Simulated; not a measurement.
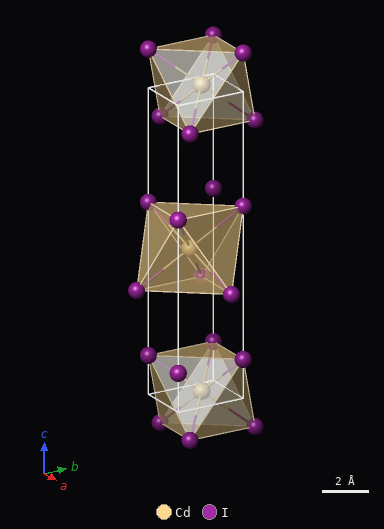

A polyhedral rendering, viewed slightly off an axis. The lines enclose the conventional unit cell; boundary atoms appear with their images. Some atoms of the next cells are drawn as well.

CdI2, space group P6_3mc (No. 186), a = 4.239 Å, b = 4.239 Å, c = 13.658 Å, α = 90.00°, β = 90.00°, γ = 120.00°. The structure was taken from a structure as deposited in the Crystallography Open Database. Earlier steps of the study may have refined or changed the cell and positions. It was run through an electronic-structure code as a DFT input.

This one geometry was computed with an electronic-structure code (DFT, plane waves, PAW) at three levels of theory: LDA, PBE+D3(BJ) and r2SCAN.

**Which level gives the highest pressure at this volume, and what does that say about its equilibrium volume?**

Highest: r2SCAN (0.9 GPa), which points to the largest equilibrium volume. Lowest, with the smallest volume: LDA (-2.1 GPa). Levels within 0.5 GPa of each other can't be told apart.

**How does the band gap change with the level of theory?**

LDA: a gap of 1.98 eV, indirect; PBE+D3(BJ): a gap of 2.17 eV, indirect; r2SCAN: a gap of 2.61 eV, indirect.

**Collect the results in a table.**

| level | cutoff (eV) | k-mesh of the run's cell | gap (eV) | pressure (GPa) |
| --- | --- | --- | --- | --- |
| LDA | 420 | 9×9×2 | 1.98 | -2.1 |
| PBE+D3(BJ) | 420 | 9×9×2 | 2.17 | 0.0 |
| r2SCAN | 500 | 9×9×2 | 2.61 | 0.9 |

Gaps are taken on the k-mesh, the band path or extra points of each run.

Wall-clock times with 6 atoms in the input: PBE+D3(BJ) single point, 3.8 min; LDA single point, 5.1 min; r2SCAN single point, 6.1 min. They ran on one thread of Intel Xeon Platinum 8259CL (Skylake/Cascade Lake). Launch command: `dft run input.yaml --threads 1 --pin off --max-ram 2560MiB --backend cpu --events-out ev --progress --plain --runs-dir out`. This isn't a like-for-like benchmark. The hosts were shared, and the program was a development build.
